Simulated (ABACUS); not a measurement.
## A series of single points on CdO

System: CdO (2 atoms in the cell).
Method: Kohn-Sham DFT of a periodic cell, PBEsol, PseudoDojo NC SR 0.4.1 PBEsol standard, no spin polarisation (ABACUS 3.10.1).

The 7 runs differ only in the geometry, by an even scaling of the cell at fixed fractional positions. The structure derives from an entry of the Crystallography Open Database.

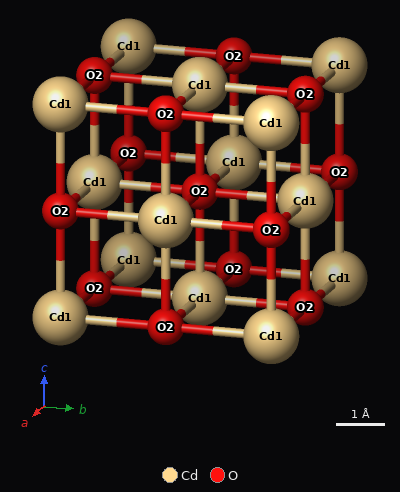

Figure 1. The structure of run 4 (ball-and-stick view of the cell 4 times as large as that of the calculation, set on its symmetry axes, seen slightly off an axis; atoms are numbered from 1 in the order of the input). An atom can appear more than once, as a periodic image.

**Input file of run 4**
```
INPUT_PARAMETERS
suffix              CdO
calculation         scf
basis_type          pw
pseudo_dir          ./
symmetry            1
dft_functional      pbesol
ecutwfc             103
pseudo_rcut         7
nspin               1
nbands              17
ks_solver           dav
smearing_method     fd
smearing_sigma      0.00367493
scf_thr             1e-08
scf_nmax            100
mixing_type         broyden
mixing_beta         0.7
cal_force           1
cal_stress          1
kpar                4
```

**File STRU of run 4**
```
ATOMIC_SPECIES
Cd 112.4140 Cd.upf
O 15.9990 O.upf

LATTICE_CONSTANT
1.8897261246

LATTICE_VECTORS
0.0000000000 2.3495000000 2.3495000000
2.3495000000 0.0000000000 2.3495000000
2.3495000000 2.3495000000 0.0000000000

ATOMIC_POSITIONS
Direct

Cd
0.0
1
0.0000000000 0.0000000000 0.0000000000 1 1 1

O
0.0
1
0.5000000000 0.5000000000 0.5000000000 1 1 1
```

**File KPT of run 4**
```
K_POINTS
0
Gamma
10 10 10 0 0 0
```

Command:
```bash
OMP_NUM_THREADS=1 mpirun -np 4 abacus > log
```

Run 5 differs from it as follows:
```diff
-0.0000000000 2.3495000000 2.3495000000
-2.3495000000 0.0000000000 2.3495000000
-2.3495000000 2.3495000000 0.0000000000
+0.0000000000 2.3650600561 2.3650600561
+2.3650600561 0.0000000000 2.3650600561
+2.3650600561 2.3650600561 0.0000000000
```

**Results, with one run withheld**

```csv
run,volume per atom (Å³),"free energy per atom, from the lowest run given (meV)",pressure (GPa)
1,12.191,19.69,9.33
2,12.451,7.55,5.55
3,12.710,1.20,2.19
4,12.970,0.00,−0.78
5,13.229,?,?
6,13.488,10.84,−5.85
7,13.748,21.92,−7.96
```

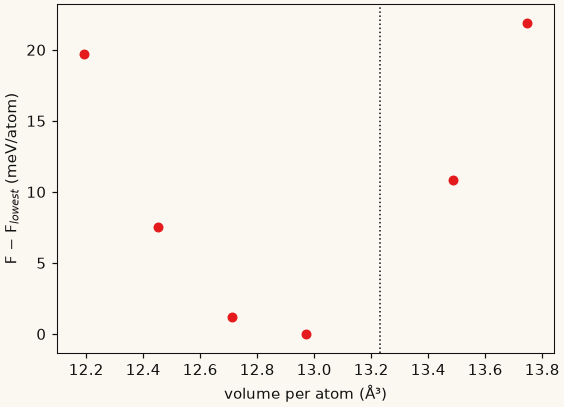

Figure 2. Free energy per atom of the runs given; the dotted line marks run 5.

Estimate the energy of run 5 from the others.

A cubic polynomial in V^(−2/3) (the Birch–Murnaghan form), fitted to the 6 runs given, misses them by at most 0.01 meV per atom. With x = V^(−2/3) − 0.18174 Å⁻², it reads F = −0.14333 − 26.025 x + 3.9672e+05 x² + 9.0427e+05 x³ (meV per atom). At run 5 it gives 3.39 meV per atom, and the run itself gives 3.38. The slope of the fit gives a pressure −dF/dV of −3.40 GPa there, and the run prints −3.41 GPa. The fit has its minimum at 12.903 Å³ per atom, where V d²F/dV² gives 145 GPa: the bulk modulus at this level, since symmetry fixes the shape and the positions.

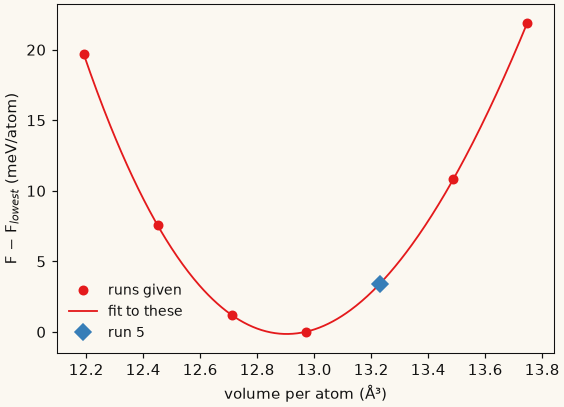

Figure 3. The fit and the withheld run.

**Some lines of the output (run 5)**
```
[...]
                          Volume (Bohr^3) = 178.547
                             Volume (A^3) = 26.4579
 E_Fermi        0.8045761584         10.9468202290
 E_Fermi        1.0667676200         14.5141180732
 E_Fermi        0.9073723453         12.3454341039
 E_Fermi        0.9156084290         12.4574917716
 E_Fermi        0.9128119243         12.4194433727
 E_Fermi        0.9130858537         12.4231703733
 E_KS(sigma->0) -383.3777512696      -5216.1219036935
 E_Fermi        0.9131680340         12.4242884945
 final etot is -5216.1221769 eV
 EFERMI = 12.424288495 eV
 TOTAL-PRESSURE: -34.123858 KBAR
 !FINAL_ETOT_IS -5216.1221769319708983 eV
```

Cost: 7 timed runs behind this (PBEsol equation of state; inputs of 2 atoms) took 6.9 to 8.7 s of wall time each (median 7.9 s), on 4 MPI ranks of Intel Xeon 6975P-C (Granite Rapids). The hosts were shared with other jobs, which can slow a run.
